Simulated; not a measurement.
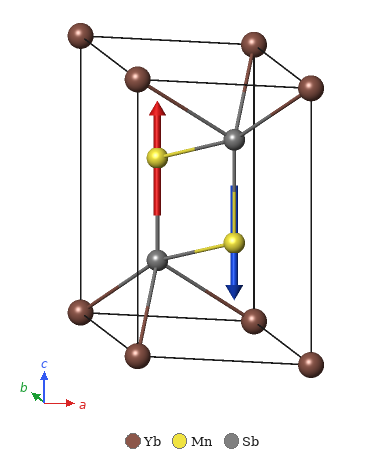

Crystal structure, ball-and-stick style, seen slightly off an axis. One simulation cell is framed, with atoms on its boundary repeated. Arrows are the site magnetic moments above 0.25 μB; longer means larger, and red and blue are up and down (without spin-orbit coupling the axis itself is arbitrary).

This is the state reached for YbMn$_{2}$Sb$_{2}$. The calculation: DFT r2SCAN, scalar-relativistic, plane waves, PAW, with an energy cutoff of 500 eV, k-grid 8×8×4, Gaussian smearing of 0.05 eV, collinear spins.

> Characterise the magnetic order.

Antiferromagnetic (within this cell). Site moments: 1 Mn +4.2 μB and 1 Mn −4.2 μB. The net spin moment of the whole cell is 0.0 μB.

Starting structure: a structure as deposited in the Crystallography Open Database. The cell was then strained or its atoms displaced on purpose. A calculation with the program used it as input.

Timing: the r2SCAN single point behind this (5 atoms in its input) took 23 s of wall time on 4 threads of Intel Xeon Platinum 8488C (Sapphire Rapids), with a peak memory of 1.1 GiB. The host was shared, and the program was a development build.
